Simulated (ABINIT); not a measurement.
# Elastic calculation of Ge (part 2 of 2)

Ge (1 atom in the cell); Kohn-Sham DFT of a periodic cell, PBEsol, PseudoDojo NC SR PBEsol v0.4.1 standard, no spin polarisation (ABINIT 10.8.3); cutoff 1061.24 eV, 8×8×8 k-mesh, fermi-dirac of 0.05 eV. The structure derives from a Materials Project entry. The settings are looser than a standard set-up, so the numbers are not reference values.

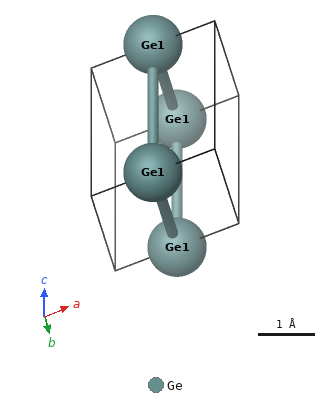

The input geometry (ball-and-stick view of the cell of the calculation, set on other vectors, seen at an oblique angle; atoms are numbered from 1 in the order of the input). An atom can appear more than once, as a periodic image.

Log, continued
```
     iter   2DEtotal(Ha)        deltaE(Ha) residm    vres2
-ETOT  1   2.9213225037125     -2.088E+04 1.782E+01 7.483E+01
 ETOT  2  5.27218868333534E-02 -2.869E+00 1.678E-01 9.397E+01
 ETOT  3  3.87694225315727E-03 -4.884E-02 1.618E-03 7.161E+00
 ETOT  4  1.55042681541318E-03 -2.327E-03 1.496E-04 1.611E+00
 ETOT  5  8.28781433995118E-04 -7.216E-04 3.833E-06 4.349E-04
 ETOT  6  8.28497180521026E-04 -2.843E-07 3.211E-07 1.825E-06
 ETOT  7  8.28496471115159E-04 -7.094E-10 1.087E-08 5.572E-08
 ETOT  8  8.28496445649307E-04 -2.547E-11 8.985E-10 1.148E-09

 At SCF step    8       vres2   =  1.15E-09 < tolvrs=  1.00E-08 =>converged.
================================================================================

 ----iterations are completed or convergence reached----

 Mean square residual over all n,k,spin=   32.108E-13; max=  89.846E-11

 2DEtotal=    0.8284964493E-03 Ha. Also 2DEtotal=    0.225445368850E-01 eV
    (2DErelax=   -2.0884789469E+04 Ha. 2DEnonrelax=    2.0884790297E+04 Ha)
    (  non-var. 2DEtotal :    8.4044971987E-04 Ha)

--------------------------------------------------------------------------------
 Perturbation wavevector (in red.coord.)   0.000000  0.000000  0.000000
 Perturbation : displacement of atom   1   along direction   3
 Found     4 symmetries that leave the perturbation invariant.
 symkpt : the number of k-points, thanks to the symmetries,
 is reduced to    84 .

--------------------------------------------------------------------------------

--------------------------------------------------------------------------------

 dfpt_looppert : total number of electrons, from k and k+q
  fully or partially occupied states are    1.400000E+01 and    1.400000E+01.
 Initialisation of the first-order wave-functions :
  ireadwf=   0

--- !BeginCycle
iteration_state: {dtset: 2, }
solver: {iscf: 7, nstep: 80, nline: 4, wfoptalg: 0, }
tolerances: {tolvrs: 1.00E-08, }
...

     iter   2DEtotal(Ha)        deltaE(Ha) residm    vres2
-ETOT  1   2.4382456924341     -1.761E+04 1.209E+01 2.334E+02
 ETOT  2  8.72019030048818E-02 -2.351E+00 1.276E-01 1.439E+02
 ETOT  3  4.09800825406137E-03 -8.310E-02 3.030E-03 2.929E+00
 ETOT  4  3.00063242144688E-03 -1.097E-03 6.017E-04 2.084E-01
 ETOT  5  2.90778505410572E-03 -9.285E-05 2.042E-05 1.572E-03
 ETOT  6  2.90714115732271E-03 -6.439E-07 3.398E-06 2.915E-06
 ETOT  7  2.90714018234439E-03 -9.750E-10 1.317E-07 8.539E-08
 ETOT  8  2.90714010230886E-03 -8.004E-11 2.166E-08 3.094E-12

 At SCF step    8       vres2   =  3.09E-12 < tolvrs=  1.00E-08 =>converged.
================================================================================

 ----iterations are completed or convergence reached----

 Mean square residual over all n,k,spin=   40.706E-12; max=  21.664E-09

 2DEtotal=    0.2907140106E-02 Ha. Also 2DEtotal=    0.791073122941E-01 eV
    (2DErelax=   -1.7611968151E+04 Ha. 2DEnonrelax=    1.7611971059E+04 Ha)
    (  non-var. 2DEtotal :    2.9084966610E-03 Ha)

--------------------------------------------------------------------------------
 Perturbation wavevector (in red.coord.)   0.000000  0.000000  0.000000
 Found     8 symmetries that leave the perturbation invariant.
 symkpt : the number of k-points, thanks to the symmetries,
 is reduced to    84 .

--------------------------------------------------------------------------------

--------------------------------------------------------------------------------

 dfpt_looppert : total number of electrons, from k and k+q
  fully or partially occupied states are    1.400000E+01 and    1.400000E+01.
 Initialisation of the first-order wave-functions :
  ireadwf=   0

--- !BeginCycle
iteration_state: {dtset: 2, }
solver: {iscf: 7, nstep: 80, nline: 4, wfoptalg: 0, }
tolerances: {tolvrs: 1.00E-08, }
...

     iter   2DEtotal(Ha)        deltaE(Ha) residm    vres2
-ETOT  1   14.637306200406     -1.862E+02 3.872E+01 3.316E+04
 ETOT  2   1.7443060710731     -1.289E+01 2.459E-01 1.899E+03
 ETOT  3  0.78723888577394     -9.571E-01 9.215E-03 1.211E+01
 ETOT  4  0.78185464315225     -5.384E-03 7.774E-04 1.030E-01
 ETOT  5  0.78182575850189     -2.888E-05 5.276E-05 2.338E-03
 ETOT  6  0.78182539381410     -3.647E-07 3.271E-06 1.376E-05
 ETOT  7  0.78182539152112     -2.293E-09 2.736E-07 3.161E-08
 ETOT  8  0.78182539151416     -6.963E-12 1.933E-08 3.214E-10

 At SCF step    8       vres2   =  3.21E-10 < tolvrs=  1.00E-08 =>converged.
================================================================================

 ----iterations are completed or convergence reached----

 Mean square residual over all n,k,spin=   43.585E-12; max=  19.329E-09

 2DEtotal=    0.7818253915E+00 Ha. Also 2DEtotal=    0.212745527054E+02 eV
    (2DErelax=   -2.0007343301E+02 Ha. 2DEnonrelax=    2.0085525840E+02 Ha)
    (  non-var. 2DEtotal :    7.8182566840E-01 Ha)

--------------------------------------------------------------------------------
 Perturbation wavevector (in red.coord.)   0.000000  0.000000  0.000000
 Found     8 symmetries that leave the perturbation invariant.
 symkpt : the number of k-points, thanks to the symmetries,
 is reduced to    84 .

--------------------------------------------------------------------------------

--------------------------------------------------------------------------------

 dfpt_looppert : total number of electrons, from k and k+q
  fully or partially occupied states are    1.400000E+01 and    1.400000E+01.
 Initialisation of the first-order wave-functions :
  ireadwf=   0

--- !BeginCycle
iteration_state: {dtset: 2, }
solver: {iscf: 7, nstep: 80, nline: 4, wfoptalg: 0, }
tolerances: {tolvrs: 1.00E-08, }
...

     iter   2DEtotal(Ha)        deltaE(Ha) residm    vres2
-ETOT  1   14.635453507363     -1.862E+02 9.868E+01 3.316E+04
 ETOT  2   1.7443564653302     -1.289E+01 5.464E-01 1.899E+03
 ETOT  3  0.78714281293293     -9.572E-01 7.200E-03 1.213E+01
 ETOT  4  0.78173731179485     -5.406E-03 6.183E-04 1.032E-01
 ETOT  5  0.78170855922889     -2.875E-05 5.398E-05 2.338E-03
 ETOT  6  0.78170819457367     -3.647E-07 2.242E-06 1.376E-05
 ETOT  7  0.78170819228831     -2.285E-09 3.173E-07 3.063E-08
 ETOT  8  0.78170819228152     -6.793E-12 1.163E-08 3.155E-10

 At SCF step    8       vres2   =  3.16E-10 < tolvrs=  1.00E-08 =>converged.
================================================================================

 ----iterations are completed or convergence reached----

 Mean square residual over all n,k,spin=   29.988E-12; max=  11.634E-09

 2DEtotal=    0.7817081923E+00 Ha. Also 2DEtotal=    0.212713635518E+02 eV
    (2DErelax=   -2.0007394630E+02 Ha. 2DEnonrelax=    2.0085565450E+02 Ha)
    (  non-var. 2DEtotal :    7.8170839950E-01 Ha)

--------------------------------------------------------------------------------
 Perturbation wavevector (in red.coord.)   0.000000  0.000000  0.000000
 Found     8 symmetries that leave the perturbation invariant.
 symkpt : the number of k-points, thanks to the symmetries,
 is reduced to    84 .

--------------------------------------------------------------------------------

--------------------------------------------------------------------------------

 dfpt_looppert : total number of electrons, from k and k+q
  fully or partially occupied states are    1.400000E+01 and    1.400000E+01.
 Initialisation of the first-order wave-functions :
  ireadwf=   0

--- !BeginCycle
iteration_state: {dtset: 2, }
solver: {iscf: 7, nstep: 80, nline: 4, wfoptalg: 0, }
tolerances: {tolvrs: 1.00E-08, }
...

     iter   2DEtotal(Ha)        deltaE(Ha) residm    vres2
-ETOT  1   15.274301131872     -1.875E+02 3.788E+02 3.495E+04
 ETOT  2   2.1083168289864     -1.317E+01 9.385E-01 1.616E+03
 ETOT  3   1.2193614179293     -8.890E-01 2.084E-02 2.451E+01
 ETOT  4   1.2104360953315     -8.925E-03 3.990E-04 3.537E-01
 ETOT  5   1.2103707203183     -6.538E-05 2.347E-05 3.480E-03
 ETOT  6   1.2103698902833     -8.300E-07 1.329E-06 1.425E-05
 ETOT  7   1.2103698883284     -1.955E-09 8.575E-08 5.446E-08
 ETOT  8   1.2103698883140     -1.435E-11 4.678E-09 3.856E-10

 At SCF step    8       vres2   =  3.86E-10 < tolvrs=  1.00E-08 =>converged.
================================================================================

 ----iterations are completed or convergence reached----

 Mean square residual over all n,k,spin=   12.477E-12; max=  46.782E-10

 2DEtotal=    0.1210369888E+01 Ha. Also 2DEtotal=    0.329358425314E+02 eV
    (2DErelax=   -2.0160971110E+02 Ha. 2DEnonrelax=    2.0282008099E+02 Ha)
    (  non-var. 2DEtotal :    1.2103715866E+00 Ha)

--------------------------------------------------------------------------------
 Perturbation wavevector (in red.coord.)   0.000000  0.000000  0.000000
 Found     4 symmetries that leave the perturbation invariant.
 symkpt : the number of k-points, thanks to the symmetries,
 is reduced to   144 .

--------------------------------------------------------------------------------

--------------------------------------------------------------------------------

 dfpt_looppert : total number of electrons, from k and k+q
  fully or partially occupied states are    1.400000E+01 and    1.400000E+01.
 Initialisation of the first-order wave-functions :
  ireadwf=   0

--- !BeginCycle
iteration_state: {dtset: 2, }
solver: {iscf: 7, nstep: 80, nline: 4, wfoptalg: 0, }
tolerances: {tolvrs: 1.00E-08, }
...

     iter   2DEtotal(Ha)        deltaE(Ha) residm    vres2
-ETOT  1   1.0247474592449     -1.174E+02 2.018E+02 2.259E+03
 ETOT  2 -0.18394125364032     -1.209E+00 1.651E-02 1.877E+01
 ETOT  3 -0.19507981665653     -1.114E-02 1.188E-03 4.487E-01
 ETOT  4 -0.19522552454527     -1.457E-04 6.856E-05 6.117E-04
 ETOT  5 -0.19522565755353     -1.330E-07 5.512E-06 3.258E-06
 ETOT  6 -0.19522565793950     -3.860E-10 4.656E-07 3.515E-09

 At SCF step    6       vres2   =  3.51E-09 < tolvrs=  1.00E-08 =>converged.
================================================================================

 ----iterations are completed or convergence reached----

 Mean square residual over all n,k,spin=   88.007E-11; max=  46.563E-08

 2DEtotal=   -0.1952256579E+00 Ha. Also 2DEtotal=   -0.531236078332E+01 eV
    (2DErelax=   -1.1864131472E+02 Ha. 2DEnonrelax=    1.1844608906E+02 Ha)
    (  non-var. 2DEtotal :   -1.9522658428E-01 Ha)

--------------------------------------------------------------------------------
 Perturbation wavevector (in red.coord.)   0.000000  0.000000  0.000000
 Found     4 symmetries that leave the perturbation invariant.
 symkpt : the number of k-points, thanks to the symmetries,
 is reduced to   144 .

--------------------------------------------------------------------------------

--------------------------------------------------------------------------------

 dfpt_looppert : total number of electrons, from k and k+q
  fully or partially occupied states are    1.400000E+01 and    1.400000E+01.
 Initialisation of the first-order wave-functions :
  ireadwf=   0

--- !BeginCycle
iteration_state: {dtset: 2, }
solver: {iscf: 7, nstep: 80, nline: 4, wfoptalg: 0, }
tolerances: {tolvrs: 1.00E-08, }
...

     iter   2DEtotal(Ha)        deltaE(Ha) residm    vres2
-ETOT  1   1.0252715527808     -1.174E+02 3.734E+01 2.259E+03
 ETOT  2 -0.18386993462394     -1.209E+00 1.607E-02 1.877E+01
 ETOT  3 -0.19501053963748     -1.114E-02 1.983E-03 4.490E-01
 ETOT  4 -0.19515627322465     -1.457E-04 4.657E-05 6.110E-04
 ETOT  5 -0.19515640638562     -1.332E-07 4.329E-06 3.245E-06
 ETOT  6 -0.19515640677201     -3.864E-10 3.117E-07 3.368E-09

 At SCF step    6       vres2   =  3.37E-09 < tolvrs=  1.00E-08 =>converged.
================================================================================

 ----iterations are completed or convergence reached----

 Mean square residual over all n,k,spin=   57.948E-11; max=  31.175E-08

 2DEtotal=   -0.1951564068E+00 Ha. Also 2DEtotal=   -0.531047636305E+01 eV
    (2DErelax=   -1.1864119902E+02 Ha. 2DEnonrelax=    1.1844604261E+02 Ha)
    (  non-var. 2DEtotal :   -1.9515743610E-01 Ha)

--------------------------------------------------------------------------------
 Perturbation wavevector (in red.coord.)   0.000000  0.000000  0.000000
 Found     4 symmetries that leave the perturbation invariant.
 symkpt : the number of k-points, thanks to the symmetries,
 is reduced to   136 .

--------------------------------------------------------------------------------

--------------------------------------------------------------------------------

 dfpt_looppert : total number of electrons, from k and k+q
  fully or partially occupied states are    1.400000E+01 and    1.400000E+01.
 Initialisation of the first-order wave-functions :
  ireadwf=   0

--- !BeginCycle
iteration_state: {dtset: 2, }
solver: {iscf: 7, nstep: 80, nline: 4, wfoptalg: 0, }
tolerances: {tolvrs: 1.00E-08, }
...

     iter   2DEtotal(Ha)        deltaE(Ha) residm    vres2
-ETOT  1   2.6735086504432     -1.174E+02 1.053E+02 5.979E+03
 ETOT  2  0.28515007493630     -2.388E+00 4.039E-02 2.844E+01
 ETOT  3  0.26880116990407     -1.635E-02 2.344E-03 5.813E-01
 ETOT  4  0.26862486480382     -1.763E-04 1.359E-04 1.401E-03
 ETOT  5  0.26862458941438     -2.754E-07 1.558E-05 3.194E-05
 ETOT  6  0.26862458512102     -4.293E-09 7.229E-07 1.013E-07
 ETOT  7  0.26862458510593     -1.509E-11 8.264E-08 1.538E-09

 At SCF step    7       vres2   =  1.54E-09 < tolvrs=  1.00E-08 =>converged.
================================================================================

 ----iterations are completed or convergence reached----

 Mean square residual over all n,k,spin=   94.259E-12; max=  82.637E-09

 2DEtotal=    0.2686245851E+00 Ha. Also 2DEtotal=    0.730964734048E+01 eV
    (2DErelax=   -1.1982338758E+02 Ha. 2DEnonrelax=    1.2009201216E+02 Ha)
    (  non-var. 2DEtotal :    2.6862452619E-01 Ha)

================================================================================

 ---- first-order wavefunction calculations are completed ----

 ==> Compute Derivative Database <==

  Dynamical matrix, in cartesian coordinates,
   if specified in the inputs, asr has been imposed
     j1       j2             matrix element
  dir pert dir pert     real part    imaginary part

  Rigid-atom elastic tensor , in cartesian coordinates,
     j1       j2             matrix element
  dir pert dir pert     real part    imaginary part

   1    4   1    4         0.0063258567         0.0000000000
   1    4   2    4         0.0019802580         0.0000000000
   1    4   3    4        -0.0002903805         0.0000000000

   2    4   1    4         0.0019802578         0.0000000000
   2    4   2    4         0.0063249079         0.0000000000
   2    4   3    4        -0.0002901061         0.0000000000

   3    4   1    4        -0.0002903884         0.0000000000
   3    4   2    4        -0.0002901147         0.0000000000
   3    4   3    4         0.0097932794         0.0000000000

   1    5   1    5        -0.0015796046         0.0000000000

   2    5   2    5        -0.0015790451         0.0000000000

   3    5   3    5         0.0021734772         0.0000000000

  Internal strain coupling parameters, in cartesian coordinates,
   zero average net force deriv. has been imposed
     j1       j2             matrix element
  dir pert dir pert     real part    imaginary part

  Phonon wavevector (reduced coordinates) :  0.00000  0.00000  0.00000
 Phonon energies in Hartree :
   0.000000E+00  0.000000E+00  0.000000E+00
 Phonon frequencies in cm-1    :
   0.000000E+00  0.000000E+00  0.000000E+00

== END DATASET(S) ==============================================================
================================================================================

 -outvars: echo values of variables after computation  --------
            acell      1.8897261259E+00  1.8897261259E+00  1.8897261259E+00 Bohr
           etotal1    -8.9196237245E+01
           etotal2     2.6862458511E-01
            fcart1    -0.0000000000E+00 -0.0000000000E+00 -0.0000000000E+00
            fcart2     0.0000000000E+00  0.0000000000E+00  0.0000000000E+00
            rprim      1.4223700400E+00 -2.4635826700E+00  0.0000000000E+00
                       1.4223700400E+00  2.4635826700E+00  0.0000000000E+00
                       0.0000000000E+00  0.0000000000E+00  2.6132697500E+00
           strten1    -8.6143401492E-06 -8.6760356836E-06 -3.2317351350E-05
                       0.0000000000E+00  0.0000000000E+00  0.0000000000E+00
           strten2     0.0000000000E+00  0.0000000000E+00  0.0000000000E+00
                       0.0000000000E+00  0.0000000000E+00  0.0000000000E+00
           xangst      1.4223700400E+00 -9.8245579136E-17  0.0000000000E+00
             xred      5.0000000000E-01  5.0000000000E-01  0.0000000000E+00
 Calculation completed.
```

The run was set up as follows.

Input file
```
# Datasets
ndtset 2

# Pseudopotentials
pp_dirpath "./"
pseudos "Ge.upf"

# Structure
acell 3*1.0 Angstrom
rprim
     1.4223700400    -2.4635826700     0.0000000000
     1.4223700400     2.4635826700     0.0000000000
     0.0000000000     0.0000000000     2.6132697500
ntypat 1
znucl 32
natom 1
typat 1
chkprim 0
chksymtnons 0
tolsym 1.0e-6
xred
            1/2            1/2            0.0

# Plane-wave basis
ecut 1061.244064 eV
ecutsm 0.5

# k points
ngkpt 8 8 8
nshiftk 1
shiftk 0.0 0.0 0.5

# Exchange and correlation
ixc -116133

# Bands and occupations
nband 15
occopt 3
tsmear 0.05 eV

# SCF cycle
nstep 80

# Output
prteig 0
prtebands 0
prtwf 0
prtden 0
prtpot 0

# Dataset 1: ground state
kptopt1 1
tolvrs1 1.0e-15
prtwf1 1
tolwfr1 1.0e-14
nbdbuf1 4
nline1 6

# Dataset 2: response at q = 0 to atomic displacements, strain
rfphon2 1
rfstrs2 3
rfatpol2 1 1
rfdir2 1 1 1
getwfk2 1
kptopt2 2
nqpt2 1
qpt2 0.0 0.0 0.0
tolvrs2 1.0e-8
```

File mrgddb.in
```
merged_DDB
Ge
2
runo_DS1_DDB
runo_DS2_DDB
```

File anaddb.abi
```
ddb_filepath "merged_DDB"
output_file "anaddb.abo"
outdata_prefix "ana"
asr 1
chneut 0
dipdip 0
dieflag 0
enunit 0
elaflag 5
instrflag 1
eivec 1
nph1l 1
qph1l 0.0 0.0 0.0 1.0
```

Launch command:
```bash
mpirun --bind-to none -np 4 abinit run.abi > log 2>&1
mrgddb < mrgddb.in > mrgddb.log 2>&1
anaddb anaddb.abi > anaddb.log 2>&1
```

Results in brief

```csv
quantity,value
outcome,converged
space group (tolerance 0.01 Å),P6/mmm (191)
electrons treated,14
free energy,−2427.1533 eV
Fermi energy,5.341 eV
pressure,0.49 GPa
largest force (length of the vector),under 0.001 eV/Å
hardware,"4 threads of AMD EPYC (Zen 3), 64 GiB of memory available, shared host"
```

Remarks

The settings depart from the standard set-up of this series, which can bear on the numbers. Points of doubt noted for this run: k mesh coarse for metal response.
